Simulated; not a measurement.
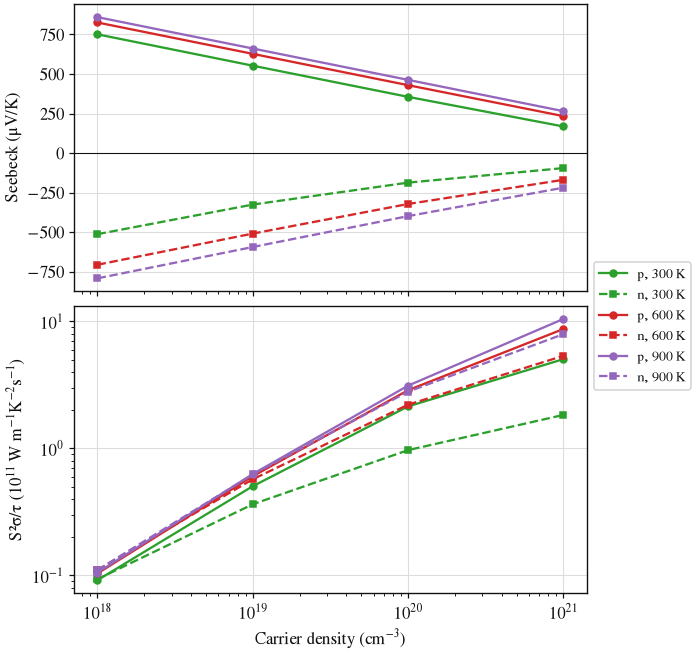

Seebeck coefficient and power factor over the relaxation time against doping (rigid bands, constant relaxation time, mean of three directions).

The material is YOF, space group P4/nmm, 6 atoms in the cell.

DFT LDA, scalar-relativistic, plane waves, PAW, no spin polarisation, 6×6×4 k mesh.

### What are the Seebeck coefficients at 300 K and 10¹⁹ cm⁻³, and what do they say about the bands?

At 300 K and 10¹⁹ cm⁻³ the Seebeck coefficient is 553 μV/K for holes and −326 μV/K for electrons; the larger size for holes shows the larger density-of-states mass of the valence band.

### Which case has the largest power factor over τ?

The largest power factor over τ is for p type at 10²¹ cm⁻³ and 900 K, about 10 × 10¹¹ W m⁻¹ K⁻² s⁻¹.

### How does the Seebeck coefficient move with doping and temperature?

At 300 K it goes from 751 to 168 μV/K for holes and from −513 to −95 μV/K for electrons between 10¹⁸ cm⁻³ and 10²¹ cm⁻³, so its size falls as carriers are added. At 10¹⁹ cm⁻³ the hole value goes from 553 to 661 μV/K on heating to 900 K.

The bands are interpolated from a finite k mesh, so the values are approximate.

Run time: the run behind this (6 atoms in its input, 2 SCF iterations) needed 4 min (wall time) on 2 threads of Intel Xeon Platinum 8488C (Sapphire Rapids), with a peak memory of 1.3 GiB. The host was shared, so the time is rough. The program was a development build.
